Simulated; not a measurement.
System: GaSb, space group F-43m (No. 216).

Starting cell:
```
CELL_PARAMETERS angstrom
6.13230 0.00000 0.00000
0.00000 -6.13230 0.00000
0.00000 0.00000 -6.13230
ATOMIC_POSITIONS crystal
Ga 0.00000 0.00000 0.00000
Ga 0.50000 0.50000 0.00000
Ga 0.50000 0.00000 0.50000
Ga 0.00000 0.50000 0.50000
Sb 0.75000 0.75000 0.75000
Sb 0.25000 0.25000 0.75000
Sb 0.25000 0.75000 0.25000
Sb 0.75000 0.25000 0.25000
```

Method: one atom of a crystal moved along a line, all else fixed, by plane-wave density functional theory with PAW datasets, free energies less that of the undisturbed cell, pressure positive in compression; scalar-relativistic. Level: r2SCAN, no spin polarisation.

- wave cutoff: 500 eV
- k mesh: 6×6×6
- occupations: Gaussian
- smearing width: 0.05 eV
- k shift: (0, 0, 0) (mesh steps)
- start: relaxed
- moved atom: 1
- direction: (−0.7071, 0.7071, 0) (Cartesian unit vector)

Predict the energy change, force along the direction (sum over moved atoms) and pressure against displacement. The displacement takes the values −0.10, −0.06, −0.02, 0.00, 0.04, 0.08 Å.

The energy rises on both sides of the starting structure, which is therefore the lowest of these points. The energy change is 0.0405 eV/cell at displacement −0.10 Å and 0.0259 eV/cell at 0.08 Å; the lowest computed point is at displacement 0.00 Å (0.0000 eV/cell), and no other minimum shows. The force along the direction (sum over moved atoms) falls from 0.81 eV/Å at displacement −0.10 Å to −0.65 eV/Å at 0.08 Å, and changes sign near 0.00 Å. The pressure goes from 0.059 GPa at displacement −0.10 Å to 0.038 GPa at 0.08 Å, not monotonically, with a low of 0.002 GPa at 0.00 Å.

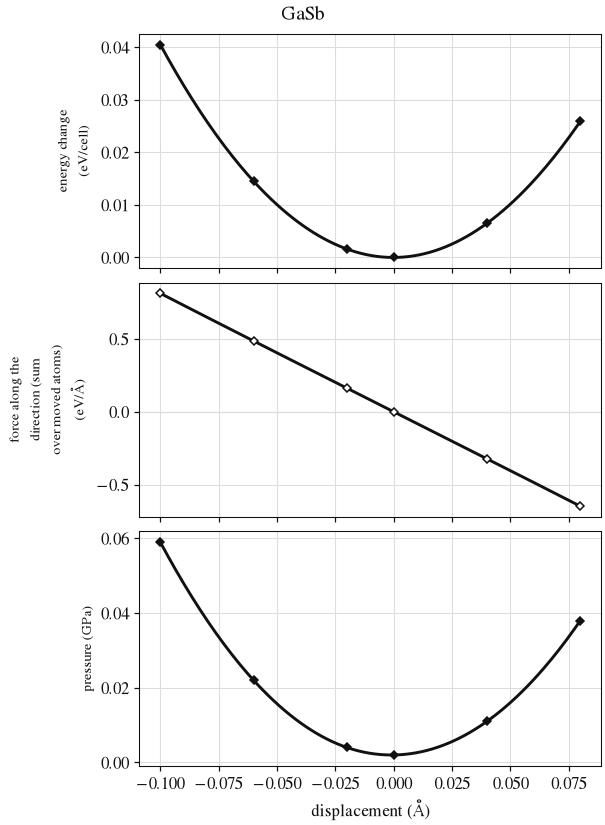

Cost: 6 of the runs behind this (r2SCAN single point; inputs of 8 atoms) took 33 s to 1.9 min of wall time each (median 80 s), on one thread of Intel Xeon 6975P-C (Granite Rapids). Launch command: `dft run input.yaml --threads 1 --pin off --max-ram 2560MiB --backend cpu --events-out ev --progress --plain --runs-dir out`. The hosts were shared with other jobs. The program was a development build.
